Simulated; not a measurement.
LuB$_{2}$C

```
Lu B C
1.0
     6.65531    0.00000    0.00000
     0.00000    6.77346    0.00000
     0.00000    0.00000    3.57655
Lu B C
4 8 4
Direct
  0.81102 0.19358 0.50000
  0.18898 0.80642 0.50000
  0.31102 0.30642 0.50000
  0.68898 0.69358 0.50000
  0.59655 0.40731 0.00000
  0.40345 0.59269 0.00000
  0.09655 0.09269 0.00000
  0.90345 0.90731 0.00000
  0.84686 0.46764 0.00000
  0.15314 0.53236 0.00000
  0.34686 0.03236 0.00000
  0.65314 0.96764 0.00000
  0.54118 0.17842 0.00000
  0.45882 0.82158 0.00000
  0.04118 0.32158 0.00000
  0.95882 0.67842 0.00000
```

Space group Pbam; a cell that goes back to a database of computed crystals (as listed there, or changed since), not necessarily the ambient phase.

Theory: DFT, PBE, plane-wave PAW, default files, scalar-relativistic.

In a PAW calculation such maps are meaningful between the atoms, not at the nuclei.

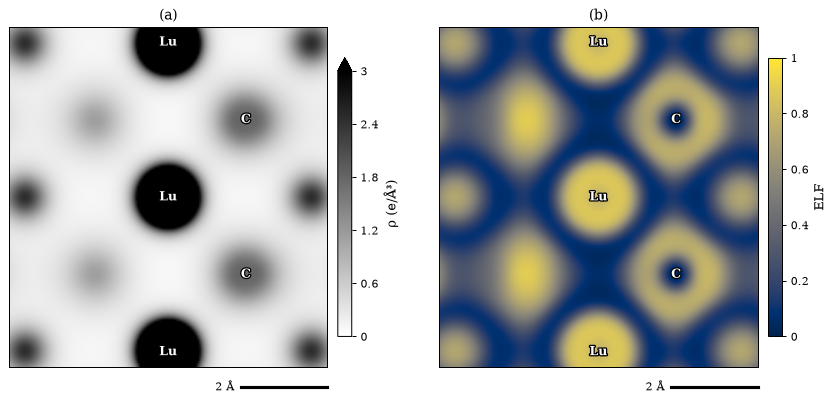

Figure 1. (a) valence charge density (pseudo); (b) ELF on the (010) plane of the conventional cell.

### What do the fields say about this system?

Atoms in the plane: Lu and C. Atoms just off the plane (Lu, 0.8 Å away, B, 0.7 Å away and C, 0.9 Å away) can leave unmarked features too. Lu–C (2.54 Å): the density is about 0.29 e/Å³ at the midpoint; the ELF peaks at about 0.75 in the valence shell of C, 0.7 Å from its nucleus, and is about 0.15 at the midpoint; no shared electron pair shows on this line. Between the atoms the lowest density in this plane is 0.1 e/Å³. The features right at Lu lie inside the PAW spheres, where the map follows smoothed inner orbitals and isn't to be read closely.

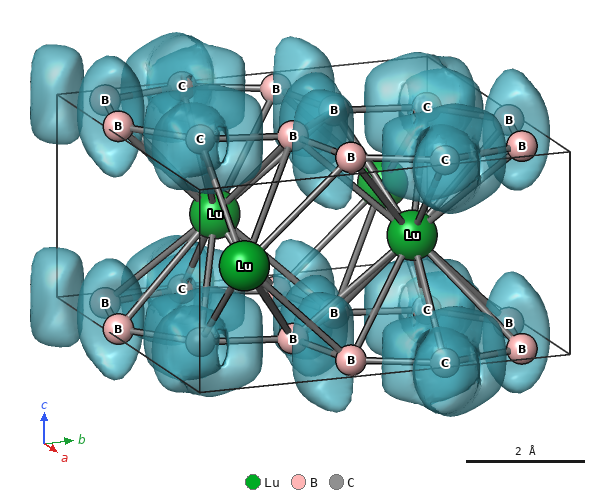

Figure 2. Isosurface of the ELF at 0.7 (cyan), seen slightly off an axis. Core shells and regions of very low density are left out. Sticks mark near contacts.

### Identify the bonds, lone pairs and shells in this picture.

At this value the surface marks out six regions between bonded B–B atoms and four regions on C in which the atom's valence shell and bonds are merged, counted in one cell of 16 atoms. Regions shared between cells count once. Profiles from the grid: B–C (1.59 Å): the ELF peaks at about 0.90 between the atoms. B–B (1.72 Å): the ELF peaks at about 0.90 between the atoms.

### Does the calculation make it a metal, or give it a gap?

It is gapless in this calculation (a metal or semimetal).

Time and hardware: the run behind this (16 atoms in its input) took 1.7 min of wall time on one thread of Arm Neoverse V1. Command: `dft run input.yaml --threads 1 --pin off --max-ram 2560MiB --backend cpu --events-out ev --progress --plain --runs-dir out`. The host was shared with other jobs. The program was a development build.
